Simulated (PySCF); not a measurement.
## Electronic-structure run of W

System: W (1 atom in the cell).
Method: Kohn-Sham DFT of a periodic cell in Gaussian orbitals, r2SCAN, DZVP-MOLOPT-SR/GTH-PBE, no spin polarisation (PySCF 2.14.0).

The structure derives from an entry of the Crystallography Open Database. It belongs to a series of runs on one base structure; here: functional = r2SCAN.

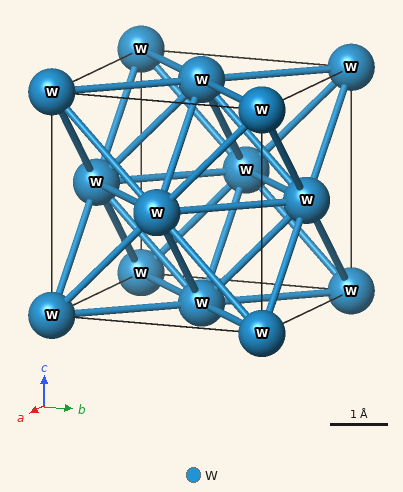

The input geometry (ball-and-stick view of the cell 4 times as large as that of the calculation, set on its symmetry axes, seen slightly off an axis). An atom can appear more than once, as a periodic image. Near neighbours in the periodic cell (some may lie outside the picture): W has 12 W at 2.87 Å.

Results in brief

```csv
quantity,value
outcome,converged
space group (tolerance 0.01 Å),Fm-3m (225)
electrons treated,14
free energy,−1856.7239 eV
total energy,−1856.7038 eV
Fermi energy,20.871 eV
gap on the k-point mesh,none (metallic)
hardware,"4 threads of Intel Xeon (Sapphire Rapids), 32 GiB of memory available, shared host"
wall time,67 s (CPU time 4 min)
peak memory,4.7 GiB
```

Points of doubt noted for this run: coarse mesh. Spin–orbit coupling is left out, which matters for W. The k-point mesh may be coarse for a cell of this size, so the results may not be converged.

Input
```python
import json
import numpy as np
from pyscf.pbc import gto, scf, dft, df

cell = gto.Cell()
cell.basis = 'DZVP-MOLOPT-SR-GTH-q14'
cell.pseudo = 'GTH-PBE-q14'
cell.fromfile('POSCAR', format='poscar')
cell.ke_cutoff = 93  # hartree
cell.exp_to_discard = 0.02
cell.precision = 1e-08
cell.space_group_symmetry = True
cell.symmorphic = False
cell.max_memory = 5880  # MB
cell.verbose = 4
cell.build()

res = {}
kpts = cell.make_kpts([4, 4, 4], space_group_symmetry=True, time_reversal_symmetry=True)
cell.space_group_symmetry = False  # the mesh holds the operations; no search on the supercells of the integral code
mf = dft.KRKS(cell, kpts, xc='r2scan')
mf = mf.multigrid_numint()
mf = mf.smearing(sigma=0.00183747, method='fermi')  # hartree
mf.conv_tol = 1e-07
mf.max_cycle = 60

mf.kernel()
res.update(converged=bool(mf.converged), e_tot=mf.e_tot, nelec=cell.nelectron, nao=cell.nao, mesh=list(map(int, cell.mesh)), a=cell.lattice_vectors().tolist(), coords=cell.atom_coords().tolist(),
           mo_energy=[np.real(x).tolist() for x in mf.mo_energy], mo_occ=[np.real(x).tolist() for x in mf.mo_occ])
res.update(e_free=mf.e_free, e_zero=mf.e_zero)
res.update(kpts=kpts.kpts_scaled_ibz.tolist(), weights=kpts.weights_ibz.tolist())
res['parts'] = {k: float(np.real(v)) for k, v in mf.scf_summary.items() if np.isscalar(v)}
json.dump(res, open('results.json', 'w'))
if not mf.converged:
    raise SystemExit('SCF not converged')

print('levels (eV)')
for i, kp in enumerate(res['kpts'][:40]):
    print('k %7.4f %7.4f %7.4f  ' % tuple(kp), ' '.join('%.3f' % (x * 27.211386) for x in res['mo_energy'][i][:12]))

mf = mf.to_khf()  # unfold to the whole mesh
kpts = mf.kpts
# Mulliken populations
dm, s = np.asarray(mf.make_rdm1()), np.asarray(mf.get_ovlp())
sites = cell.aoslice_by_atom()[:, 2:]
tot = np.einsum('kij,kji->i', dm, s).real / len(kpts)
res['mulliken'] = [cell.atom_charge(i) - tot[a0:a1].sum() for i, (a0, a1) in enumerate(sites)]
print('Mulliken charges', np.round(res['mulliken'], 5))

scaled = np.array([[0.0, 0.0, 0.0], [0.1, 0.0, 0.1], [0.2, 0.0, 0.2], [0.3, 0.0, 0.3], [0.4, 0.0, 0.4], [0.5, 0.0, 0.5], [0.5, 0.125, 0.625], [0.5, 0.25, 0.75], [0.375, 0.375, 0.75], [0.3125, 0.3125, 0.625], [0.25, 0.25, 0.5], [0.1875, 0.1875, 0.375], [0.125, 0.125, 0.25], [0.0625, 0.0625, 0.125], [0.0, 0.0, 0.0], [0.1, 0.1, 0.1], [0.2, 0.2, 0.2], [0.3, 0.3, 0.3], [0.4, 0.4, 0.4], [0.5, 0.5, 0.5], [0.53125, 0.4375, 0.53125], [0.5625, 0.375, 0.5625], [0.59375, 0.3125, 0.59375], [0.625, 0.25, 0.625], [0.5625, 0.25, 0.6875], [0.5, 0.25, 0.75], [0.5, 0.3, 0.7], [0.5, 0.35, 0.65], [0.5, 0.4, 0.6], [0.5, 0.45, 0.55], [0.5, 0.5, 0.5], [0.475, 0.475, 0.55], [0.45, 0.45, 0.6], [0.425, 0.425, 0.65], [0.4, 0.4, 0.7], [0.375, 0.375, 0.75], [0.625, 0.25, 0.625], [0.583333, 0.166667, 0.583333], [0.541667, 0.083333, 0.541667], [0.5, 0.0, 0.5]])  # GXWKGLUWLK,UX
e_kn = mf.get_bands(cell.get_abs_kpts(scaled))[0]
res.update(band_k=np.asarray(scaled).tolist(), bands=np.asarray(e_kn).real.tolist())
for kp, e in zip(scaled, np.asarray(e_kn).real):
    print('k %7.4f %7.4f %7.4f  ' % tuple(kp), ' '.join('%8.3f' % (x * 27.211386) for x in e[:13]))
res['done'] = True
json.dump(res, open('results.json', 'w'))
```

File POSCAR
```
W
1.0
    0.0000000000      2.0300000000      2.0300000000
    2.0300000000      0.0000000000      2.0300000000
    2.0300000000      2.0300000000      0.0000000000
W
1
Direct
    0.0000000000      0.0000000000      0.0000000000
```

Launched with:
```bash
OMP_NUM_THREADS=4 python -u run.py > log
```

The program's output
```
Discarded 0 diffused primitive functions, 0 contracted functions
time reversal: False
k-points in IBZ                         weights
  0:  0.000000,  0.000000,  0.000000    1/64
  1:  0.500000,  0.500000,  0.000000    3/64
  2:  0.500000,  0.500000,  0.500000    4/64
  3:  0.750000,  0.500000,  0.250000    6/64
  4:  0.750000,  0.750000,  0.000000    6/64
  5:  0.750000,  0.750000,  0.250000    24/64
  6:  0.750000,  0.750000,  0.500000    12/64
  7:  0.750000,  0.750000,  0.750000    8/64

******** <class 'pyscf.pbc.scf.smearing.SmearingKsymAdaptedKRKS'> ********
method = SmearingKsymAdaptedKRKS
initial guess = minao
damping factor = 0
level_shift factor = 0
DIIS = <class 'pyscf.scf.diis.CDIIS'>
diis_start_cycle = 1
diis_space = 8
diis_damp = 0
SCF conv_tol = 1e-07
SCF conv_tol_grad = None
SCF max_cycles = 60
direct_scf = True
direct_scf_tol = 1e-13

******** PBC SCF flags ********
N kpts (BZ) = 64
N kpts (IBZ) = 8
Exchange divergence treatment (exxdiv) = ewald
    madelung (= occupied orbital energy shift) = 0.14939683034682794
    Total energy shift due to Ewald probe charge = -1/2 * Nelec*madelung = -1.04577781243
DF object = <pyscf.pbc.df.fft.FFTDF object>
XC functionals = r2scan
small_rho_cutoff = 0
Uniform grid, mesh = [25 25 25]
Set gradient conv threshold to 0.000316228
nelec by numeric integration = 14.00000150035798
init E= -67.8120166237264
    sigma = 0.00183747  Optimized mu = 0.834879462803  entropy = 0.35699644051
nelec by numeric integration = 13.99999999999995
    Total E(T) = -68.181886782739  Free energy = -68.1825427529885  E0 = -68.1822147678637
cycle= 1 E= -68.181886782739  delta_E= -0.37  |g|= 1.04  |ddm|= 10.8
    sigma = 0.00183747  Optimized mu = 0.73195942149  entropy = 0.211088283189
nelec by numeric integration = 13.99999999999998
    Total E(T) = -68.2133012186411  Free energy = -68.2136890870288  E0 = -68.213495152835
cycle= 2 E= -68.2133012186411  delta_E= -0.0314  |g|= 0.575  |ddm|= 8.56
    sigma = 0.00183747  Optimized mu = 0.767854671186  entropy = 0.402599129199
nelec by numeric integration = 13.999999999999973
    Total E(T) = -68.23260026642  Free energy = -68.2333400302419  E0 = -68.2329701483309
cycle= 3 E= -68.23260026642  delta_E= -0.0193  |g|= 0.0102  |ddm|= 3.09
    sigma = 0.00183747  Optimized mu = 0.767070148568  entropy = 0.402934855824
nelec by numeric integration = 13.999999999999972
    Total E(T) = -68.232604413673  Free energy = -68.2333447943825  E0 = -68.2329746040277
cycle= 4 E= -68.232604413673  delta_E= -4.15e-06  |g|= 0.000811  |ddm|= 0.0469
    sigma = 0.00183747  Optimized mu = 0.767008680821  entropy = 0.402920279756
nelec by numeric integration = 13.999999999999973
    Total E(T) = -68.2326044755979  Free energy = -68.2333448295243  E0 = -68.2329746525611
cycle= 5 E= -68.2326044755979  delta_E= -6.19e-08  |g|= 1.65e-05  |ddm|= 0.00393
    sigma = 0.00183747  Optimized mu = 0.767007005482  entropy = 0.402925568397
```

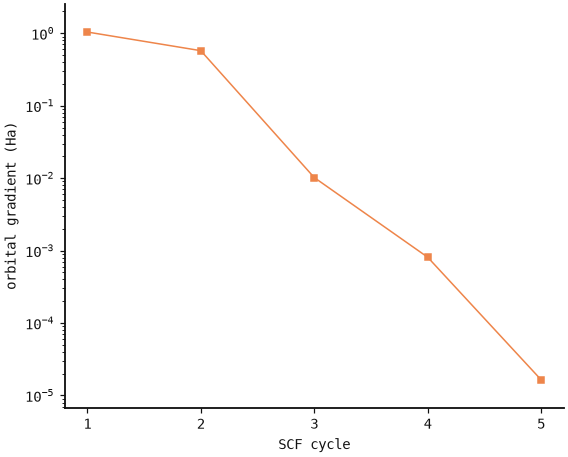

Convergence of the self-consistent field: orbital gradient against the SCF cycle. The residual falls at every step.

```
nelec by numeric integration = 13.999999999999973
    Total E(T) = -68.2326044659085  Free energy = -68.2333448295527  E0 = -68.2329746477306
Extra cycle  E= -68.2326044659085  delta_E= 9.69e-09  |g|= 6.04e-06  |ddm|= 0.000294
converged SCF energy = -68.2326044659085
levels (eV)
k  0.0000  0.0000  0.0000   -54.866 -18.093 -18.093 -18.093 11.370 20.335 20.335 20.335 23.682 23.682 35.354 41.543
k  0.5000  0.5000  0.0000   -54.718 -19.176 -18.509 -18.509 15.215 16.176 23.728 26.145 26.796 26.796 33.639 33.639
k  0.5000  0.5000  0.5000   -54.755 -19.248 -18.248 -18.248 14.999 20.184 20.184 21.202 26.117 26.117 31.517 35.904
k  0.7500  0.5000  0.2500   -54.718 -18.851 -18.851 -18.525 17.006 18.685 18.685 22.297 26.802 31.590 31.889 31.889
k  0.7500  0.7500  0.0000   -54.792 -18.665 -18.304 -18.304 14.470 17.842 20.834 22.498 22.498 24.777 40.990 40.990
k  0.7500  0.7500  0.2500   -54.737 -19.052 -18.555 -18.380 16.336 17.803 19.791 22.432 26.314 27.827 31.245 37.859
k  0.7500  0.7500  0.5000   -54.755 -18.928 -18.582 -18.249 16.502 18.629 18.986 21.914 23.198 27.678 34.209 37.676
k  0.7500  0.7500  0.7500   -54.811 -18.689 -18.171 -18.171 13.689 19.181 20.818 20.818 23.706 23.706 36.147 39.264
Mulliken charges [-0.]
nelec by numeric integration = 13.999999999999973
k  0.0000  0.0000  0.0000    -54.866  -18.093  -18.093  -18.093   11.370   20.335   20.335   20.335   23.682   23.682   35.354   41.543   41.543
k  0.1000  0.0000  0.1000    -54.852  -18.207  -18.134  -18.133   11.967   19.742   20.687   20.687   22.969   23.876   36.655   41.923   41.995
k  0.2000  0.0000  0.2000    -54.815  -18.495  -18.239  -18.239   13.551   18.483   21.441   21.732   21.732   24.415   39.920   42.126   42.126
k  0.3000  0.0000  0.3000    -54.769  -18.829  -18.368  -18.368   15.171   17.271   20.690   23.410   23.410   25.164   39.209   39.209   41.093
k  0.4000  0.0000  0.4000    -54.733  -19.083  -18.470  -18.470   15.393   16.458   22.235   25.493   25.493   25.855   35.521   35.521   36.686
k  0.5000  0.0000  0.5000    -54.718  -19.176  -18.509  -18.509   15.215   16.176   23.728   26.145   26.796   26.796   33.639   33.639   34.315
k  0.5000  0.1250  0.6250    -54.718  -19.083  -18.611  -18.517   15.945   16.831   21.420   24.334   26.799   29.177   32.029   33.271   36.216
k  0.5000  0.2500  0.7500    -54.718  -18.851  -18.851  -18.525   17.006   18.685   18.685   22.297   26.803   31.590   31.889   31.889   36.510
k  0.3750  0.3750  0.7500    -54.721  -18.994  -18.764  -18.423   16.385   17.403   20.579   23.707   25.651   29.020   31.420   34.953   38.114
k  0.3125  0.3125  0.6250    -54.732  -18.915  -18.799  -18.337   17.199   18.039   19.287   22.503   24.473   28.086   33.988   34.566   41.923
k  0.2500  0.2500  0.5000    -54.755  -18.928  -18.582  -18.249   16.502   18.629   18.986   21.914   23.198   27.678   34.209   37.676   40.731
k  0.1875  0.1875  0.3750    -54.789  -18.763  -18.381  -18.176   14.814   18.627   20.164   21.971   22.030   25.767   36.496   39.959   42.078
k  0.1250  0.1250  0.2500    -54.826  -18.477  -18.223  -18.127   13.101   19.174   20.810   21.113   22.549   24.122   38.714   38.826   42.565
k  0.0625  0.0625  0.1250    -54.855  -18.205  -18.126  -18.101   11.837   19.945   20.533   20.577   23.310   23.678   36.361   40.860   41.918
k  0.0000  0.0000  0.0000    -54.866  -18.093  -18.093  -18.093   11.370   20.335   20.335   20.335   23.682   23.682   35.354   41.543   41.543
k  0.1000  0.1000  0.1000    -54.855  -18.210  -18.108  -18.108   11.817   19.984   20.531   20.531   23.506   23.506   36.319   40.562   42.538
k  0.2000  0.2000  0.2000    -54.828  -18.509  -18.147  -18.147   12.993   19.347   20.834   20.834   23.425   23.425   37.677   38.604   45.251
k  0.3000  0.3000  0.3000    -54.793  -18.865  -18.195  -18.195   14.299   19.271   20.679   20.679   24.218   24.218   34.782   38.864   46.262
k  0.4000  0.4000  0.4000    -54.765  -19.144  -18.233  -18.233   14.915   20.322   20.333   20.333   25.476   25.476   32.694   36.589   42.541
k  0.5000  0.5000  0.5000    -54.755  -19.248  -18.248  -18.248   14.999   20.184   20.184   21.202   26.117   26.117   31.517   35.904   41.080
k  0.5312  0.4375  0.5312    -54.751  -19.216  -18.318  -18.266   15.346   19.624   20.484   20.855   26.010   26.794   31.205   36.458   40.867
k  0.5625  0.3750  0.5625    -54.740  -19.128  -18.499  -18.313   16.217   18.586   20.116   21.341   25.751   28.111   30.705   37.508   40.834
k  0.5938  0.3125  0.5938    -54.729  -19.010  -18.711  -18.372   16.765   17.857   19.841   22.590   25.508   28.640   31.276   36.195   39.825
k  0.6250  0.2500  0.6250    -54.721  -18.994  -18.764  -18.423   16.385   17.403   20.579   23.707   25.651   29.020   31.420   34.953   38.114
k  0.5625  0.2500  0.6875    -54.720  -18.956  -18.772  -18.474   16.730   17.659   19.907   22.990   26.240   30.007   31.410   34.110   37.061
k  0.5000  0.2500  0.7500    -54.718  -18.851  -18.851  -18.525   17.006   18.685   18.685   22.297   26.803   31.590   31.889   31.889   36.510
k  0.5000  0.3000  0.7000    -54.722  -18.913  -18.795  -18.474   17.215   18.202   18.879   22.489   26.108   30.363   31.176   34.513   37.075
k  0.5000  0.3500  0.6500    -54.731  -19.032  -18.648  -18.385   17.177   17.816   19.422   22.184   25.484   29.692   30.242   37.603   37.892
k  0.5000  0.4000  0.6000    -54.742  -19.144  -18.461  -18.310   16.101   18.719   20.186   21.194   25.731   28.079   30.669   37.589   39.867
k  0.5000  0.4500  0.5500    -54.751  -19.221  -18.307  -18.264   15.297   19.694   20.442   20.901   26.020   26.711   31.246   36.375   40.845
k  0.5000  0.5000  0.5000    -54.755  -19.248  -18.248  -18.248   14.999   20.184   20.184   21.202   26.117   26.117   31.517   35.904   41.080
k  0.4750  0.4750  0.5500    -54.752  -19.227  -18.293  -18.259   15.224   19.806   20.377   20.974   26.047   26.568   31.310   36.251   40.936
k  0.4500  0.4500  0.6000    -54.745  -19.169  -18.417  -18.291   15.835   19.000   20.416   20.937   25.865   27.595   30.859   37.219   40.703
k  0.4250  0.4250  0.6500    -54.735  -19.081  -18.586  -18.336   16.561   18.225   19.882   21.810   25.639   28.472   30.755   37.273   40.543
k  0.4000  0.4000  0.7000    -54.727  -18.990  -18.745  -18.384   16.728   17.769   19.936   22.852   25.488   28.659   31.485   35.778   39.517
k  0.3750  0.3750  0.7500    -54.721  -18.994  -18.764  -18.423   16.385   17.403   20.579   23.707   25.651   29.020   31.420   34.953   38.114
k  0.6250  0.2500  0.6250    -54.721  -18.994  -18.764  -18.423   16.385   17.403   20.579   23.707   25.651   29.020   31.420   34.953   38.114
k  0.5833  0.1667  0.5833    -54.719  -19.092  -18.640  -18.468   15.817   16.771   21.733   24.737   26.262   29.437   30.523   35.297   35.938
k  0.5417  0.0833  0.5417    -54.718  -19.155  -18.544  -18.498   15.383   16.325   22.983   25.706   26.659   27.698   32.292   34.297   35.061
k  0.5000  0.0000  0.5000    -54.718  -19.176  -18.509  -18.509   15.215   16.176   23.728   26.145   26.796   26.796   33.639   33.639   34.315
```
